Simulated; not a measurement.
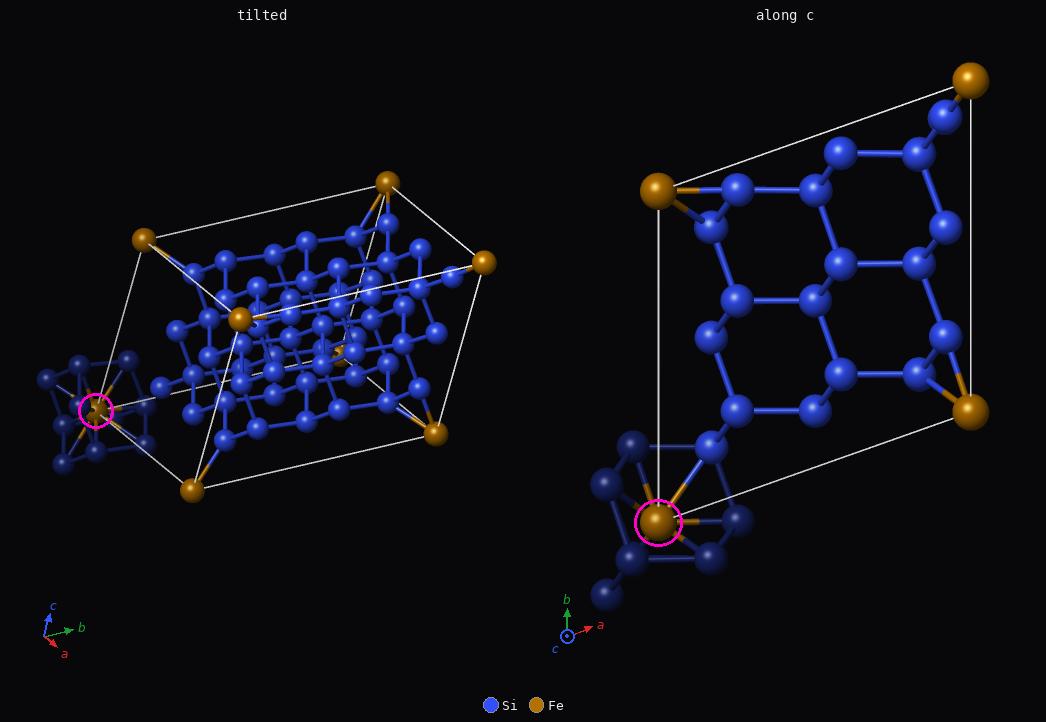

Shown here is a ball-and-stick view of the crystal, taken slightly off an axis and along the c axis. The frame is the simulation cell; atoms at its boundary are shown with their periodic copies. The neighbours of the ringed atom that lie outside the box are added in fainter colours.

Bond cut-offs: Fe–Si up to 3.16 Å, Si–Si up to 2.58 Å (cut-off distances).

The composition is FeSi$_{54}$.

> What is the topology of the bonding, in broad terms?

The bonds build a three-dimensional framework.

> What element is marked by the ring, and how is it coordinated?

It is the only iron atom in the cell, bonded to ten Si.

It goes back to a structure listed in the Materials Project, repeated into a supercell with a point defect put in. Later steps of the study changed the cell or its atoms. The atoms were relaxed in a fixed cell with DFT PBE, scalar-relativistic, plane waves, PAW.

Cost: the PBE relaxation behind this (55 atoms in its input) took 3.1 min of wall time on 8 threads of Intel Xeon 6975P-C (Granite Rapids), with a peak memory of 8.6 GiB. The host was shared with other jobs. The program was a development build.
